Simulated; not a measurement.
Input file:

```
crystal:
  lattice:
    - [2.87015, 2.87015, 0.0]
    - [-2.87015, 2.87015, 0.0]
    - [0.0, 2.87015, 2.87015]
  atoms:
    - { symbol: Ag, position: [0.0, 0.0, 0.0] }
    - { symbol: Br, position: [0.5, 0.5, 0.0] }
kpoints:
  mp_grid: { grid: [12, 12, 12] }
scf:
  occupations: { method: fermi_dirac, width: 0.1 }
hamiltonian:
  xc: pbesol
  pseudopotentials: { kind: paw }
relax:
  f_tol: 0.002
  max_steps: 80
  cell: {}
output:
  forces: true
  stress: true
  write_density: true
  write_potential: true
  elf: true
  volumetric_format: npy
```

Command:

```sh
dft run input.yaml --threads 1 --pin off --max-ram 3072MiB --backend cpu --events-out ev --progress --plain --runs-dir out
```

Below, planes, directions and counts refer to the conventional cell (a = 5.68 Å, b = 5.68 Å, c = 5.68 Å, α = 90.00°, β = 90.00°, γ = 90.00°).

The fields are those of the run's last geometry, not of the input's.

Space group Fm-3m.

All numbers below come from DFT, PBEsol, PAW with the program's default frozen-core files, scalar-relativistic; relaxation of cell and atoms.

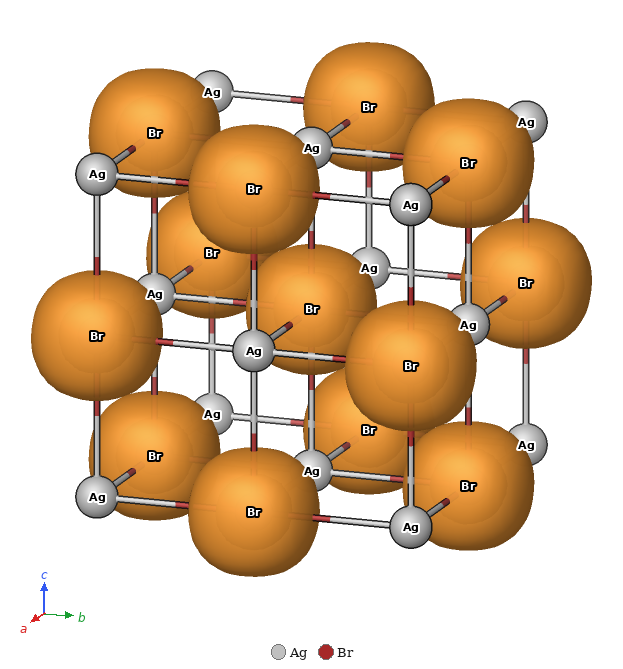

AgBr. Isosurface of the electron localisation function at 0.75 (orange), seen slightly off an axis. Core shells and regions of very low density are left out. Sticks mark near contacts.

Core electrons are frozen (PAW), and the valence fields are smoothed inside the atomic spheres.

What do the ELF domains correspond to?

At this value the surface marks out four regions wrapped around Br (the valence shell of each), counted in one cell of 8 atoms. Any copies at cell faces, edges or corners count once. Along the contacts the grid gives the following. Ag–Br (2.84 Å): the ELF is about 0.20 at the midpoint.

Run time: a run of the PBEsol relaxation behind this (2 atoms in its input) took 16 s of wall time on one thread of Intel Xeon Platinum 8488C (Sapphire Rapids), with a peak memory of 0.42 GiB. The host was shared with other jobs. The program was a development build.
